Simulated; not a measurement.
# Single-point calculation of B$_{4}$N$_{4}$O (part 1 of 2)

System: B$_{4}$N$_{4}$O (slab, 9 atoms in the cell).
Method: DFT PBE+D3(BJ), scalar-relativistic, plane waves, PAW, spin-polarised.

The structure derives from an entry of the Crystallography Open Database. It belongs to a series of runs on one base structure; here: O lifted by +1.20 A from its best place. Figures and captions count atoms from 1; the log counts them from 0 in places.

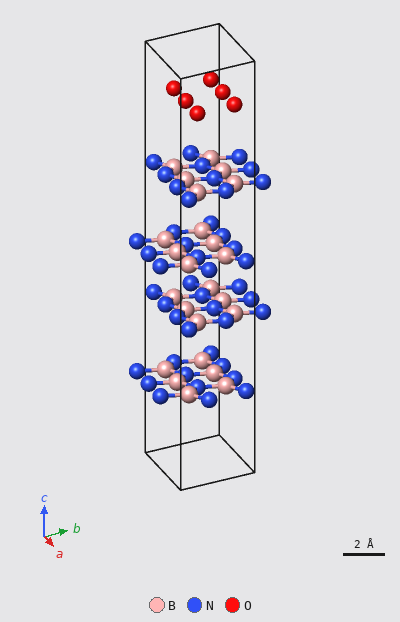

Fig. 1: The structure (ball-and-stick view of the 3 × 2 repeat of the cell, with the vacuum cut short, seen slightly off an axis; bonded neighbours outside the cell are drawn too). An atom can appear more than once, as a periodic image.

The input:
```yaml
crystal:
  lattice:
    - [2.5064381127, 0.0, 0.0]
    - [-1.2532190563, 2.1706390786, 0.0]
    - [0.0, 0.0, 28.925271178]
  atoms:
    - { symbol: B, position: [0.6666666667, 0.3333333333, 0.2938606849] }
    - { symbol: "N", position: [0.3333333333, 0.6666666667, 0.2938606849] }
    - { symbol: B, position: [0.3333333333, 0.6666666667, 0.4082389981] }
    - { symbol: "N", position: [0.6666666667, 0.3333333333, 0.4082389981] }
    - { symbol: B, position: [0.6666666667, 0.3333333333, 0.5226173113] }
    - { symbol: "N", position: [0.3333333333, 0.6666666667, 0.5226173113] }
    - { symbol: B, position: [0.3333333333, 0.6666666667, 0.6369956245] }
    - { symbol: "N", position: [0.6666666667, 0.3333333333, 0.6369956245] }
    - { symbol: O, position: [0.3333333333, 0.6666666667, 0.7764025795], spin: 2.0 }
basis:
  ecutwfc: 420
kpoints:
  mp_grid: { grid: [12, 12, 1] }
hamiltonian:
  xc: pbe
  dispersion: d3bj
scf:
  occupations: { method: gaussian, width: 0.05 }
output:
  forces: true
  stress: true
  eigenvalues: true
  populations: true
  write_density: true
  write_potential: true
  elf: true
  volumetric_format: npy
magnetization:
  spin_polarized: true
efield:
  axis: 3
  dipole_correction: true
  ramp_width: 0.04
```

Command:
```bash
dft run input.yaml --threads 2 --pin off --max-ram 5120MiB --backend cpu --events-out ev --progress --plain --runs-dir out
```

Output:
```
Engine: dft, aarch64-unknown-linux-gnu
Pseudopotentials: kind: paw
Pseudopotential: B, paw, valence charge 3, recommended cutoff 420 eV (normal), B.paw
Pseudopotential: N, paw, valence charge 5, recommended cutoff 420 eV (normal), N.paw
Pseudopotential: O, paw, valence charge 6, recommended cutoff 420 eV (normal), O.paw
Functional definition: PBE
  parameter kappa = 0.804
  parameter beta = 0.06672455060314922
  exchange = pbe_x(kappa = kappa, mu = beta*pi^2/3)
  correlation = pbe_c(beta = beta)
Crystal: 9 atoms, lattice volume = 157.370 Å³
Basis set: ecut = 420 eV, 3091 PW (Γ), exchange–correlation on 36×36×400 points (8 copies of the dense FFT grid, shifted against one another)
Bands: 29, of which v1, the nominal top of the filled ones, is band 19 counted from 1 (18 counted from 0)
Symmetry: 6 space group operations
k-points: 19 of 144 (time reversal used)
Non-local potential: B, projectors of the file, l = 0: 2, l = 1: 2, l = 2: 1
Non-local potential: N, projectors of the file, l = 0: 2, l = 1: 2, l = 2: 1
Non-local potential: O, projectors of the file, l = 0: 2, l = 1: 2, l = 2: 1
PAW form: soft (Blöchl's): semilocal exchange-correlation on the pseudo side does not see the compensation charge
PAW one-centre angular grid: B, 110 points (default); XC on 64 Gauss nodes
PAW one-centre angular grid: N, 110 points (default); XC on 64 Gauss nodes
PAW one-centre angular grid: O, 110 points (default); XC on 64 Gauss nodes
Starting moments: Σ|m| = 2 μB on 1 of 9 sites
Initial wavefunctions: pseudopotential atomic-orbital guess
Functional: x = pbe(κ = 0.804, μ = 0.2195149727645171), c = pbe(β = 0.06672455060314922)
SCF iter   1: F=—  HF=-2740.033700 eV  |F-HF|=—  |Δ(HF+E_count)|=         —  Δρ=5.68e-2 (↑5.67e-2 ↓5.68e-2)  dr2=2.00e1  dr2_m=6.11e-2  M=2.000 μB ∫|m|=2.003 μB  β_m=1.00  ethr=3.10e-3  p=0.000 e·Å  D=1.58e-6 V/Å  ΔV_dip=-0.00 eV  dr2_dipole=5.36e-5  V_vac-E_F(+/−)=7.85/7.85 eV  ⟨swp⟩=7.9  Hψ=5968  notcnv=0  defer=7
efield: sawtooth ramp at fractional position 0.0151 (placed from the atoms, in the widest stretch of the axis that holds none; the zero of the levels goes with the place), width 0.0400; the density the first Hamiltonian is built on has a dipole p = 0.000 e·Å; the dipole correction subtracts the counter field D = 1.58e-6 V/Å, which shifts the + side's vacuum level by -0.00 eV against the − side's; the planar-averaged density in the ramp window peaks in size at 2.4e-6 e/Å³
preconditioner: auto → Resta (q_TF=auto, 2.153 Å⁻¹)  ε∞=2.2  [insulator: Δε(μ)=0.174 eV  Ē_g=16.344 eV  σ=0.050 eV  W_gap=0.77  n_scr=18 (ndim 8)  ℏωp=18.2 eV  f_vac=0.425  D(μ)=0.57/eV (n_scr^D=6)  ε∞_Penn≈2.2  vacuum switching on, ρ_ref=1.9e-2 e/Å³]
spin=Collinear: Resta preconditioning applied to the charge; magnetization (m = ρ↑ − ρ↓) channel mixes plain (no charge-response kernel on spin).
SCF iter   2: F=—  HF=-2734.867047 eV  |F-HF|=—  |Δ(HF+E_count)|=    5.17e0  Δρ=2.85e-2 (↑2.85e-2 ↓2.85e-2)  dr2=5.05e0  dr2_m=2.99e-3  M=2.000 μB ∫|m|=2.004 μB  β_m=1.00  ethr=3.10e-3  p=-0.002 e·Å  D=-1.98e-3 V/Å  ΔV_dip=0.06 eV  dr2_dipole=5.15e-5  V_vac-E_F(+/−)=7.71/7.65 eV  ⟨swp⟩=2.9  Hψ=2487  notcnv=0  defer=166  κ⁻¹=1.0e0(r=1)
SCF iter   3: F=—  HF=-2733.398002 eV  |F-HF|=—  |Δ(HF+E_count)|=    1.47e0  Δρ=1.95e-2 (↑1.53e-2 ↓1.95e-2)  dr2=5.04e0  dr2_m=5.13e-2  M=1.736 μB ∫|m|=1.749 μB  β_m=0.30  ethr=3.10e-3  p=-0.003 e·Å  D=-3.01e-3 V/Å  ΔV_dip=0.09 eV  dr2_dipole=3.04e0  V_vac-E_F(+/−)=7.28/7.19 eV  ⟨swp⟩=3.0  Hψ=2455  notcnv=0  defer=158  κ⁻¹=2.4e-1(r=2)
SCF iter   4: F=—  HF=-2733.346899 eV  |F-HF|=—  |Δ(HF+E_count)|=   5.11e-2  Δρ=1.38e-2 (↑1.37e-2 ↓1.38e-2)  dr2=8.13e-1  dr2_m=9.70e-3  M=2.000 μB ∫|m|=2.004 μB  β_m=1.00  ethr=3.10e-3  p=-0.044 e·Å  D=-5.10e-2 V/Å  ΔV_dip=1.48 eV  dr2_dipole=6.29e-3  V_vac-E_F(+/−)=7.72/6.24 eV  ⟨swp⟩=1.7  Hψ=1473  notcnv=0  defer=167  κ⁻¹=5.6e-3(r=3)
SCF iter   5: F=—  HF=-2733.125171 eV  |F-HF|=—  |Δ(HF+E_count)|=   2.22e-1  Δρ=2.22e-3 (↑2.15e-3 ↓2.22e-3)  dr2=7.33e-2  dr2_m=1.66e-5  M=2.000 μB ∫|m|=2.005 μB  β_m=1.00  ethr=2.14e-3  p=-0.110 e·Å  D=-1.26e-1 V/Å  ΔV_dip=3.65 eV  dr2_dipole=3.78e-2  V_vac-E_F(+/−)=7.61/3.96 eV  ⟨swp⟩=3.7  Hψ=2342  notcnv=0  defer=162  κ⁻¹=1.5e-5(r=4)
SCF iter   6: F=—  HF=-2733.135882 eV  |F-HF|=—  |Δ(HF+E_count)|=   1.07e-2  Δρ=1.33e-3 (↑1.24e-3 ↓1.33e-3)  dr2=5.32e-2  dr2_m=1.14e-5  M=2.000 μB ∫|m|=2.004 μB  β_m=1.20  ethr=1.93e-4  p=-0.108 e·Å  D=-1.24e-1 V/Å  ΔV_dip=3.60 eV  dr2_dipole=3.27e-2  V_vac-E_F(+/−)=7.61/4.01 eV  ⟨swp⟩=2.2  Hψ=1581  notcnv=0  defer=159
Mixer restart at iter 6: flushing history
spin-set hold released at iteration 6 (site moments contracting): the magnetisation degrees of freedom join the quasi-Newton model from the next iteration; the mixer history was flushed
SCF iter   7: F=—  HF=-2733.124943 eV  |F-HF|=—  |Δ(HF+E_count)|=   1.09e-2  Δρ=1.42e-3 (↑1.03e-3 ↓1.42e-3)  dr2=1.89e-2  dr2_m=5.23e-4  M=1.972 μB ∫|m|=1.977 μB  β_m=1.20  ethr=1.40e-4  p=-0.071 e·Å  D=-8.22e-2 V/Å  ΔV_dip=2.38 eV  dr2_dipole=3.75e-4  V_vac-E_F(+/−)=7.49/5.11 eV  ⟨swp⟩=3.8  Hψ=1463  notcnv=0  defer=157  κ⁻¹=1.0e0(r=1)
density mixer auto → broyden: gapped, with many states about μ (density of states about μ 0.45 of a free-electron gas's, 18 screened modes)
SCF iter   8: F=—  HF=-2733.124767 eV  |F-HF|=—  |Δ(HF+E_count)|=   1.77e-4  Δρ=7.78e-4 (↑6.35e-4 ↓7.78e-4)  dr2=5.86e-3  dr2_m=1.50e-4  M=1.986 μB ∫|m|=1.990 μB  β_m=1.20  ethr=4.97e-5  p=-0.070 e·Å  D=-8.00e-2 V/Å  ΔV_dip=2.31 eV  dr2_dipole=2.93e-3  V_vac-E_F(+/−)=7.53/5.22 eV  ⟨swp⟩=2.3  Hψ=1530  notcnv=0  defer=153  κ⁻¹=4.1e-2(r=2)
SCF iter   9: F=—  HF=-2733.124874 eV  |F-HF|=—  |Δ(HF+E_count)|=   1.08e-4  Δρ=8.02e-4 (↑4.83e-4 ↓8.02e-4)  dr2=7.16e-3  dr2_m=2.54e-4  M=1.971 μB ∫|m|=1.976 μB  β_m=1.20  ethr=1.54e-5  p=-0.052 e·Å  D=-5.94e-2 V/Å  ΔV_dip=1.72 eV  dr2_dipole=9.60e-4  V_vac-E_F(+/−)=7.47/5.75 eV  ⟨swp⟩=3.6  Hψ=1573  notcnv=0  defer=153  κ⁻¹=6.3e-3(r=3)
SCF iter  10: F=—  HF=-2733.125309 eV  |F-HF|=—  |Δ(HF+E_count)|=   4.34e-4  Δρ=7.74e-4 (↑4.17e-4 ↓7.74e-4)  dr2=8.97e-3  dr2_m=1.69e-4  M=1.992 μB ∫|m|=1.997 μB  β_m=1.20  ethr=1.54e-5  p=-0.056 e·Å  D=-6.48e-2 V/Å  ΔV_dip=1.87 eV  dr2_dipole=2.21e-3  V_vac-E_F(+/−)=7.55/5.68 eV  ⟨swp⟩=1.6  Hψ=1462  notcnv=0  defer=148  κ⁻¹=1.8e-3(r=4)
SCF iter  11: F=—  HF=-2733.125199 eV  |F-HF|=—  |Δ(HF+E_count)|=   1.10e-4  Δρ=8.80e-4 (↑2.90e-4 ↓8.80e-4)  dr2=1.84e-2  dr2_m=2.17e-4  M=1.963 μB ∫|m|=1.968 μB  β_m=1.20  ethr=1.54e-5  p=-0.049 e·Å  D=-5.61e-2 V/Å  ΔV_dip=1.62 eV  dr2_dipole=1.24e-2  V_vac-E_F(+/−)=7.46/5.84 eV  ⟨swp⟩=2.0  Hψ=1032  notcnv=0  defer=148  κ⁻¹=1.3e-3(r=5)
SCF iter  12: F=—  HF=-2733.124782 eV  |F-HF|=—  |Δ(HF+E_count)|=   4.17e-4  Δρ=2.24e-4 (↑1.79e-4 ↓2.24e-4)  dr2=5.77e-4  dr2_m=1.49e-5  M=1.979 μB ∫|m|=1.984 μB  β_m=1.20  ethr=1.54e-5  p=-0.055 e·Å  D=-6.32e-2 V/Å  ΔV_dip=1.83 eV  dr2_dipole=5.45e-5  V_vac-E_F(+/−)=7.49/5.66 eV  ⟨swp⟩=1.7  Hψ=1431  notcnv=0  defer=147  κ⁻¹=4.0e-4(r=6)
SCF iter  13: F=—  HF=-2733.124885 eV  |F-HF|=—  |Δ(HF+E_count)|=   1.03e-4  Δρ=3.84e-4 (↑1.62e-4 ↓3.84e-4)  dr2=2.07e-3  dr2_m=4.29e-5  M=1.986 μB ∫|m|=1.991 μB  β_m=1.20  ethr=1.52e-6  p=-0.053 e·Å  D=-6.12e-2 V/Å  ΔV_dip=1.77 eV  dr2_dipole=6.04e-4  V_vac-E_F(+/−)=7.51/5.74 eV  ⟨swp⟩=2.0  Hψ=1207  notcnv=0  defer=147  κ⁻¹=7.5e-5(r=7)
SCF iter  14: F=—  HF=-2733.124794 eV  |F-HF|=—  |Δ(HF+E_count)|=   9.05e-5  Δρ=2.00e-4 (↑8.49e-5 ↓2.00e-4)  dr2=6.43e-4  dr2_m=1.12e-5  M=1.984 μB ∫|m|=1.989 μB  β_m=1.20  ethr=1.52e-6  p=-0.053 e·Å  D=-6.12e-2 V/Å  ΔV_dip=1.77 eV  dr2_dipole=2.93e-4  V_vac-E_F(+/−)=7.50/5.73 eV  ⟨swp⟩=1.0  Hψ=956  notcnv=0  defer=147  κ⁻¹=1.1e-5(r=8)
SCF iter  15: F=—  HF=-2733.124751 eV  |F-HF|=—  |Δ(HF+E_count)|=   4.29e-5  Δρ=6.20e-5 (↑4.72e-5 ↓6.20e-5)  dr2=8.86e-5  dr2_m=7.56e-7  M=1.980 μB ∫|m|=1.985 μB  β_m=1.20  ethr=1.52e-6  p=-0.052 e·Å  D=-6.01e-2 V/Å  ΔV_dip=1.74 eV  dr2_dipole=3.79e-6  V_vac-E_F(+/−)=7.48/5.75 eV  ⟨swp⟩=1.0  Hψ=955  notcnv=0  defer=147  κ⁻¹=1.2e-5(r=8)
SCF iter  16: F=—  HF=-2733.124753 eV  |F-HF|=—  |Δ(HF+E_count)|=   1.59e-6  Δρ=6.80e-5 (↑1.96e-5 ↓6.80e-5)  dr2=9.80e-5  dr2_m=1.70e-6  M=1.982 μB ∫|m|=1.987 μB  β_m=1.20  ethr=2.33e-7  p=-0.053 e·Å  D=-6.05e-2 V/Å  ΔV_dip=1.75 eV  dr2_dipole=7.39e-5  V_vac-E_F(+/−)=7.49/5.74 eV  ⟨swp⟩=1.0  Hψ=996  notcnv=0  defer=147  κ⁻¹=3.2e-6(r=8)
SCF iter  17: F=—  HF=-2733.124742 eV  |F-HF|=—  |Δ(HF+E_count)|=   1.10e-5  Δρ=1.48e-5 (↑1.02e-5 ↓1.48e-5)  dr2=1.43e-5  dr2_m=5.10e-8  M=1.981 μB ∫|m|=1.986 μB  β_m=1.20  ethr=2.33e-7  p=-0.052 e·Å  D=-5.98e-2 V/Å  ΔV_dip=1.73 eV  dr2_dipole=1.23e-5  V_vac-E_F(+/−)=7.49/5.76 eV  ⟨swp⟩=1.0  Hψ=955  notcnv=0  defer=147  κ⁻¹=6.6e-7(r=8)
SCF iter  18: F=—  HF=-2733.124741 eV  |F-HF|=—  |Δ(HF+E_count)|=   3.99e-7  Δρ=1.82e-5 (↑7.77e-6 ↓1.82e-5)  dr2=1.45e-5  dr2_m=9.01e-8  M=1.981 μB ∫|m|=1.986 μB  β_m=1.20  ethr=3.77e-8  p=-0.052 e·Å  D=-5.98e-2 V/Å  ΔV_dip=1.73 eV  dr2_dipole=1.29e-5  V_vac-E_F(+/−)=7.49/5.76 eV  ⟨swp⟩=1.1  Hψ=960  notcnv=0  defer=147  κ⁻¹=1.3e-7(r=8)
SCF iter  19: F=—  HF=-2733.124740 eV  |F-HF|=—  |Δ(HF+E_count)|=   1.23e-6  Δρ=1.21e-5 (↑5.80e-6 ↓1.21e-5)  dr2=6.75e-6  dr2_m=4.34e-8  M=1.981 μB ∫|m|=1.986 μB  β_m=1.20  ethr=3.77e-8  p=-0.052 e·Å  D=-5.97e-2 V/Å  ΔV_dip=1.73 eV  dr2_dipole=6.03e-6  V_vac-E_F(+/−)=7.49/5.76 eV  ⟨swp⟩=1.0  Hψ=955  notcnv=0  defer=147  κ⁻¹=1.7e-7(r=8)
SCF iter  20: F=—  HF=-2733.124739 eV  |F-HF|=—  |Δ(HF+E_count)|=   9.35e-7  Δρ=4.69e-6 (↑2.37e-6 ↓4.69e-6)  dr2=1.01e-6  dr2_m=5.43e-9  M=1.981 μB ∫|m|=1.986 μB  β_m=1.20  ethr=1.78e-8  p=-0.052 e·Å  D=-5.95e-2 V/Å  ΔV_dip=1.72 eV  dr2_dipole=8.92e-7  V_vac-E_F(+/−)=7.49/5.77 eV  ⟨swp⟩=1.1  Hψ=961  notcnv=0  defer=147  κ⁻¹=2.4e-7(r=8)
iter 21 met the thresholds in force, and the SCF goes on: an eigenvalue changes by 2.30 meV, over its tolerance of 0.50 meV (output.eigenvalues, Limitations)
SCF iter  21: F=-2733.124739 eV  HF=-2733.124739 eV  |F-HF|=2.13e-8  |Δ(HF+E_count)|=   1.34e-7  Δρ=1.08e-6 (↑6.47e-7 ↓1.08e-6)  dr2=1.54e-8  dr2_m=2.56e-10  M=1.981 μB ∫|m|=1.986 μB  β_m=1.20  ethr=2.63e-10  p=-0.052 e·Å  D=-5.94e-2 V/Å  ΔV_dip=1.72 eV  dr2_dipole=8.68e-9  V_vac-E_F(+/−)=7.49/5.77 eV  ⟨swp⟩=19.9  Hψ=9833  notcnv=0  κ⁻¹=1.0e-6(r=8)
iter 22 met the thresholds in force, and the SCF goes on: an eigenvalue changes by 1.02 meV, over its tolerance of 0.50 meV (output.eigenvalues, Limitations)
SCF iter  22: F=-2733.124739 eV  HF=-2733.124739 eV  |F-HF|=4.42e-9  |Δ(HF+E_count)|=  5.90e-10  Δρ=4.48e-7 (↑3.59e-7 ↓4.48e-7)  dr2=3.25e-9  dr2_m=2.44e-11  M=1.981 μB ∫|m|=1.986 μB  β_m=1.00  ethr=4.06e-11  p=-0.052 e·Å  D=-5.94e-2 V/Å  ΔV_dip=1.72 eV  dr2_dipole=2.12e-9  V_vac-E_F(+/−)=7.49/5.77 eV  ⟨swp⟩=7.4  Hψ=5682  notcnv=0
Mixer restart at iter 22: flushing history
SCF iter  23: F=-2733.124738 eV  HF=-2733.124739 eV  |F-HF|=1.46e-6  |Δ(HF+E_count)|=   6.71e-8  Δρ=6.17e-6 (↑1.73e-6 ↓6.17e-6)  dr2=8.67e-7  dr2_m=1.21e-8  M=1.980 μB ∫|m|=1.985 μB  β_m=1.00  ethr=8.55e-12  p=-0.052 e·Å  D=-5.93e-2 V/Å  ΔV_dip=1.71 eV  dr2_dipole=6.10e-7  V_vac-E_F(+/−)=7.49/5.77 eV  ⟨swp⟩=2.7  Hψ=1686  notcnv=0  κ⁻¹=1.0e0(r=1)
SCF iter  24: F=-2733.124739 eV  HF=-2733.124739 eV  |F-HF|=9.55e-8  |Δ(HF+E_count)|=   6.03e-8  Δρ=2.25e-6 (↑1.31e-6 ↓2.25e-6)  dr2=9.68e-8  dr2_m=1.10e-9  M=1.981 μB ∫|m|=1.986 μB  ethr=8.55e-12  p=-0.052 e·Å  D=-5.93e-2 V/Å  ΔV_dip=1.72 eV  dr2_dipole=1.64e-9  V_vac-E_F(+/−)=7.49/5.77 eV  ⟨swp⟩=7.4  Hψ=6205  notcnv=0
SCF 1 converged in 24 iterations: F = -2733.124739 eV  dr2 = 9.68e-8
  greatest PAW one-centre occupation: 0.899 electrons in one spin orbital (limit 2), on the O atom at site 8 (counted from 0), in its partial waves of l = 0
```

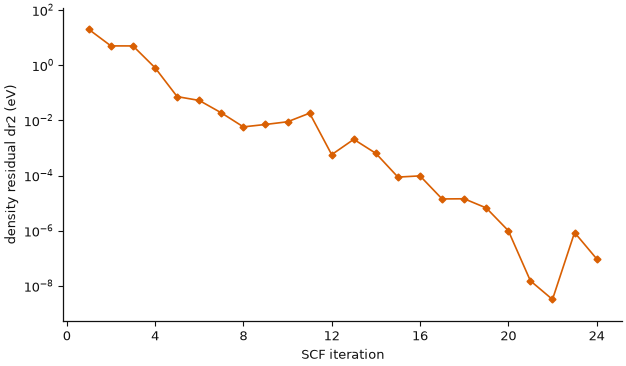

Fig. 2: Convergence of the self-consistent field: density residual dr2 against the SCF iteration. The residual falls unevenly and jumps up by a factor of two or more 3 times on the way down.

The PBE+D3(BJ) single point behind this (9 atoms in its input) took 25 s of wall time on 2 threads of Arm Neoverse V1, with a peak memory of 0.45 GiB. The host was shared, so the time is rough. The program was a development build.
